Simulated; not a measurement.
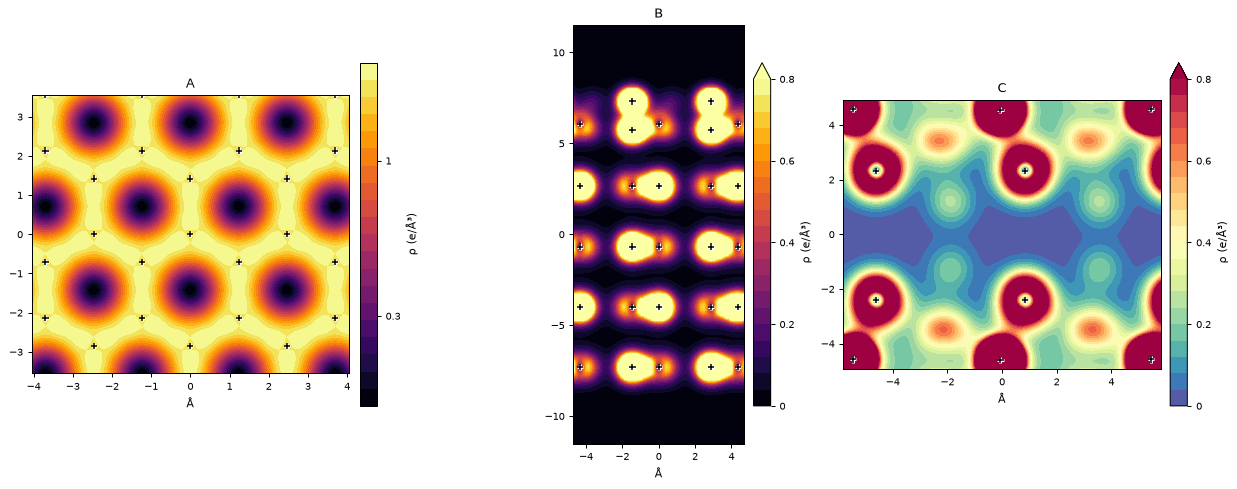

The valence charge density (pseudo) of 3 systems, each on a plane through atoms (crosses mark nuclei in the plane).

Level of theory: DFT PBE+D3(BJ), scalar-relativistic, plane waves, PAW.

System 1: B$_{5}$N$_{5}$O (slab), the (110) plane of the calculation cell, a cut from vacuum to vacuum. The program warned that a starting moment wasn't kept; spin-polarised, but the moments vanished.

```cif
data_structure
_symmetry_space_group_name_H-M 'P 1'
_symmetry_Int_Tables_number 1
_cell_length_a 2.5064
_cell_length_b 2.5064
_cell_length_c 32.2337
_cell_angle_alpha 90.000
_cell_angle_beta 90.000
_cell_angle_gamma 120.000
_cell_volume 175.37
loop_
_atom_site_label
_atom_site_type_symbol
_atom_site_fract_x
_atom_site_fract_y
_atom_site_fract_z
_atom_site_occupancy
B1 B 0.66667 0.33333 0.26370 1
N1 N 0.33333 0.66667 0.26370 1
B2 B 0.33333 0.66667 0.36634 1
N2 N 0.66667 0.33333 0.36634 1
B3 B 0.66667 0.33333 0.46959 1
N3 N 0.33333 0.66667 0.46959 1
B4 B 0.33333 0.66667 0.57299 1
N4 N 0.66667 0.33333 0.57298 1
B5 B 0.66667 0.33333 0.67879 1
N5 N 0.33333 0.66667 0.66866 1
O1 O 0.33333 0.66667 0.71727 1
```

System 2: C, the (001) plane of the conventional cell. Space group P6/mmm; a structure from a database of computed crystals, not necessarily the ambient phase.

```cif
data_structure
_symmetry_space_group_name_H-M 'P 1'
_symmetry_Int_Tables_number 1
_cell_length_a 2.4647
_cell_length_b 2.4647
_cell_length_c 3.5674
_cell_angle_alpha 90.000
_cell_angle_beta 90.000
_cell_angle_gamma 120.000
_cell_volume 18.77
loop_
_atom_site_label
_atom_site_type_symbol
_atom_site_fract_x
_atom_site_fract_y
_atom_site_fract_z
_atom_site_occupancy
C1 C 0.33333 0.66667 0.00000 1
C2 C 0.66667 0.33333 0.00000 1
```

System 3: MoS$_{2}$, the (011) plane of the conventional cell. Space group Cm; a structure from a database of computed crystals, not necessarily the ambient phase; changed on purpose from its base cell (atom 1 (Mo) moved -0.075 A towards its neighbour atom 5 (S) at 2.400 A); not relaxed (largest force 1.9 eV/Å); computed without spin polarisation.

```yaml
crystal:
  lattice:
    - [9.44917, 5.45548, 0.00000]
    - [-3.14972, 5.45548, 0.00000]
    - [0.00000, 0.00000, 6.64754]
  atoms:
    - { symbol: Mo, position: [0.00521, 0.50000, 0.99264] }
    - { symbol: Mo, position: [0.50521, 0.00000, 0.99264] }
    - { symbol: Mo, position: [0.00000, 0.00000, 0.00000] }
    - { symbol: Mo, position: [0.50000, 0.50000, 0.00000] }
    - { symbol: Mo, position: [0.25000, 0.25000, 0.00000] }
    - { symbol: Mo, position: [0.75000, 0.75000, 0.00000] }
    - { symbol: Mo, position: [0.25000, 0.75000, 0.00000] }
    - { symbol: Mo, position: [0.75000, 0.25000, 0.00000] }
    - { symbol: S, position: [0.33333, 0.00000, 0.23567] }
    - { symbol: S, position: [0.83333, 0.50000, 0.23567] }
    - { symbol: S, position: [0.33333, 0.50000, 0.23567] }
    - { symbol: S, position: [0.83333, 0.00000, 0.23567] }
    - { symbol: S, position: [0.08333, 0.25000, 0.23567] }
    - { symbol: S, position: [0.58333, 0.75000, 0.23567] }
    - { symbol: S, position: [0.08333, 0.75000, 0.23567] }
    - { symbol: S, position: [0.58333, 0.25000, 0.23567] }
    - { symbol: S, position: [0.33333, 0.00000, 0.76433] }
    - { symbol: S, position: [0.83333, 0.50000, 0.76433] }
    - { symbol: S, position: [0.33333, 0.50000, 0.76433] }
    - { symbol: S, position: [0.83333, 0.00000, 0.76433] }
    - { symbol: S, position: [0.08333, 0.25000, 0.76433] }
    - { symbol: S, position: [0.58333, 0.75000, 0.76433] }
    - { symbol: S, position: [0.08333, 0.75000, 0.76433] }
    - { symbol: S, position: [0.58333, 0.25000, 0.76433] }
```

Q: Match each panel to its system.

A: Panel A is system 2, C: the plane holds C. C–C (1.42 Å): ρ at the midpoint is about 2 e/Å³. Panel B is system 1, B$_{5}$N$_{5}$O: the plane holds B, N and O. B–N (1.45 Å): ρ at the midpoint is about 1.8 e/Å³. Panel C is system 3, MoS$_{2}$: the plane holds Mo and S. Mo–S (2.35 Å): ρ at the midpoint is about 0.68 e/Å³.

Wall time of the runs: PBE+D3(BJ) single point (12 atoms), 19 s on one thread of AMD EPYC 9R45 (Zen 5); PBE+D3(BJ) cell relaxation (2 atoms), 27 s on 4 threads of AMD EPYC 7B13 (Zen 3); PBE+D3(BJ) relaxation (11 atoms), 2.3 min on one thread of Intel Xeon 6975P-C (Granite Rapids). Launch command of the longest: `dft run input.yaml --threads 1 --pin off --max-ram 2560MiB --backend cpu --events-out ev --progress --plain --runs-dir out`. Each time covers all that its run computed. The hosts were shared with other jobs. The program was a development build.
